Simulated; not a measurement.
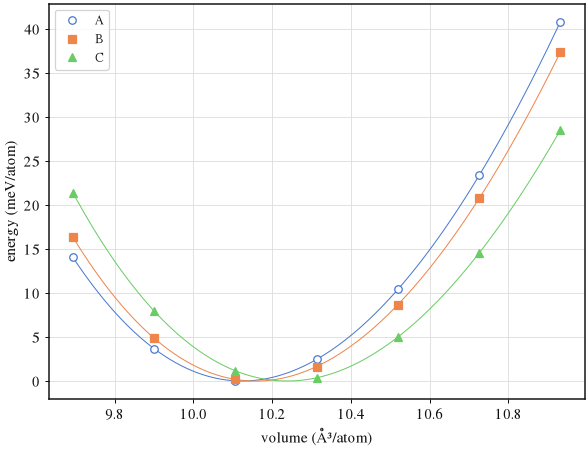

The plot gives the computed energy against volume, with one curve for each functional, for SiC (space group P6_3mc). The labels are replaced by letters. In alphabetical order the cases are: BLYP + D3(BJ); LDA; PBEsol + D3(BJ).

Calculation: plane-wave DFT, no spin polarisation; energies at scaled volumes of the given cell, shape and fractions fixed, counted from the fit's minimum, third-order Birch-Murnaghan fit. All runs: no spin polarisation.

```
       setting        value
        k mesh      10×10×3
   occupations  Fermi–Dirac
smearing width      0.05 eV
```

### Which letter stands for which functional?

A: LDA; B: PBEsol + D3(BJ); C: BLYP + D3(BJ).

Caveats: the functional was run on potentials made for another functional (BLYP + D3(BJ)); the atomic fractions, and in a volume scan the shape, are frozen while scaling, which makes layered, chain and framework solids too stiff.

Time and hardware: 24 timed runs behind this (inputs of 8 atoms) took 1.5 to 31 s of wall time each (median 1.9 s), on 2 threads of Intel Xeon Platinum 8581C (Emerald Rapids). The hosts were shared, so the times are rough. The program was a development build.
